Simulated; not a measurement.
```cif
data_structure
_symmetry_space_group_name_H-M 'P 1'
_symmetry_Int_Tables_number 1
_cell_length_a 3.3395
_cell_length_b 3.3395
_cell_length_c 25.6989
_cell_angle_alpha 90.000
_cell_angle_beta 90.000
_cell_angle_gamma 120.000
_cell_volume 248.21
loop_
_atom_site_label
_atom_site_type_symbol
_atom_site_fract_x
_atom_site_fract_y
_atom_site_fract_z
_atom_site_occupancy
Mg1 Mg 0.66667 0.33333 0.11628 1
Mg2 Mg 0.33333 0.66667 0.44962 1
Mg3 Mg 0.00000 0.00000 0.78295 1
Sc1 Sc 0.66667 0.33333 0.32774 1
Sc2 Sc 0.33333 0.66667 0.66108 1
Sc3 Sc 0.00000 0.00000 0.99441 1
Al1 Al 0.00000 0.00000 0.21377 1
Al2 Al 0.66667 0.33333 0.54710 1
Al3 Al 0.33333 0.66667 0.88044 1
O1 O 0.66667 0.33333 0.21313 1
O2 O 0.33333 0.66667 0.54647 1
O3 O 0.00000 0.00000 0.87980 1
O4 O 0.00000 0.00000 0.13934 1
O5 O 0.66667 0.33333 0.47268 1
O6 O 0.33333 0.66667 0.80601 1
O7 O 0.66667 0.33333 0.03502 1
O8 O 0.33333 0.66667 0.36836 1
O9 O 0.00000 0.00000 0.70169 1
O10 O 0.00000 0.00000 0.28773 1
O11 O 0.66667 0.33333 0.62107 1
O12 O 0.33333 0.66667 0.95440 1
```

Space group R3m; a structure from a database of computed crystals, not necessarily the ambient phase; changed on purpose from its base cell (volume × 1.10, shape and atoms relaxed); computed pressure about −14 GPa in this cell.

All numbers below come from an electronic-structure code, DFT PBEsol, scalar-relativistic, plane waves, PAW.

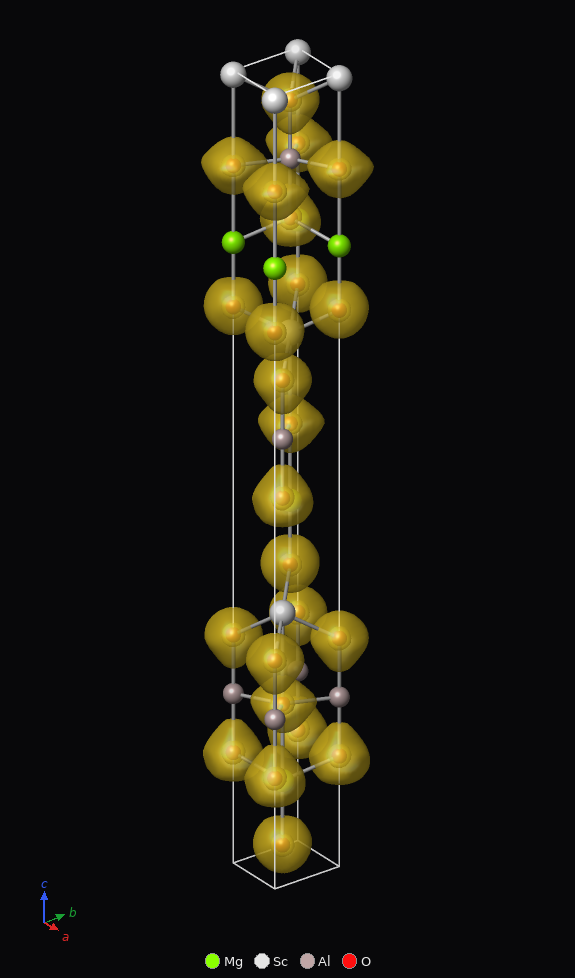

MgScAlO₄. Isosurface of the ELF at 0.7 (yellow), seen slightly off an axis. Only the valence region is drawn (cores and ρ < 0.01 e/Å³ removed). Sticks mark near contacts.

> What do the ELF domains correspond to?

The surface consists of nine regions on O in which the atom's valence shell and bonds are merged and three regions wrapped around O (the valence shell of each), counted in one cell of 21 atoms. Any copies at cell faces, edges or corners count once. Along the contacts the grid gives the following. Al–O (1.90 Å): the ELF peaks at about 0.85 in the valence shell of O, 0.7 Å from its nucleus, and is about 0.80 at the midpoint. Mg–O (2.02 Å): the ELF peaks at about 0.85 in the valence shell of O, 0.7 Å from its nucleus, and is about 0.35 at the midpoint (a closed-shell, largely ionic contact).

Run time: the PBEsol fixed-volume relaxation behind this (7 atoms in its input) took 2.8 min of wall time on 2 threads of Intel Xeon at 2.5 GHz (Skylake/Cascade Lake), with a peak memory of 0.51 GiB. Command: `dft run input.yaml --threads 2 --pin off --max-ram 5120MiB --backend cpu --events-out ev --progress --plain --runs-dir out`. The host was shared with other jobs. The program was a development build.
